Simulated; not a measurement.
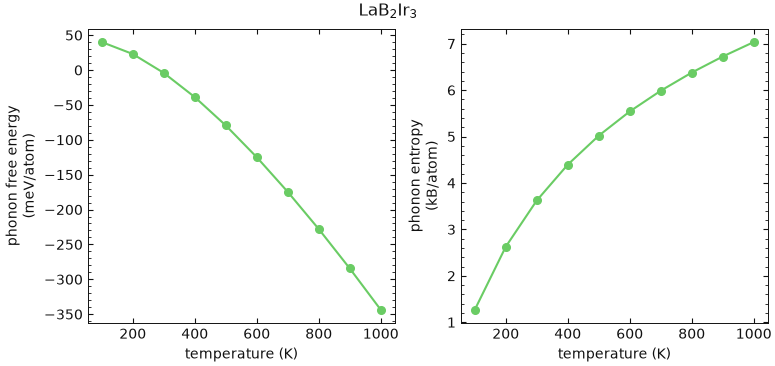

How it was computed, with an electronic-structure code: plane-wave density functional theory, PAW datasets, Gaussian smearing 0.15 eV: harmonic lattice thermodynamics at fixed volume from displacements in the supercell given; kB is Boltzmann's constant. Level: PBEsol, no spin polarisation.

- PAW set: soft_2
- wave cutoff: 420 eV
- symmetry use: detected
- k mesh of unit cell: 8×8×10
- supercell: (2, 2, 2)

Cell as given: a = 5.487 Å, b = 5.487 Å, c = 3.145 Å, α = 90.00°, β = 90.00°, γ = 120.00°; 6 atoms.

Phonon free energy and phonon entropy against temperature for LaB₂Ir₃, space group P6/mmm (No. 191).

The phonon free energy falls from 40 meV/atom at temperature 100 K to −344 meV/atom at 1000 K. The phonon entropy rises from 1.268 kB/atom at temperature 100 K to 7.034 kB/atom at 1000 K. The zero point phonon energy is 44.3 meV/atom.

Note: a metal or a gap under 0.1 eV, low and unstable modes depend on mesh and smearing.

The PBEsol phonon run behind this took 9.9 min of wall time on 4 threads of Intel Xeon 6975P-C (Granite Rapids), with a peak memory of 7 GiB. The host was shared, and the program was a development build.
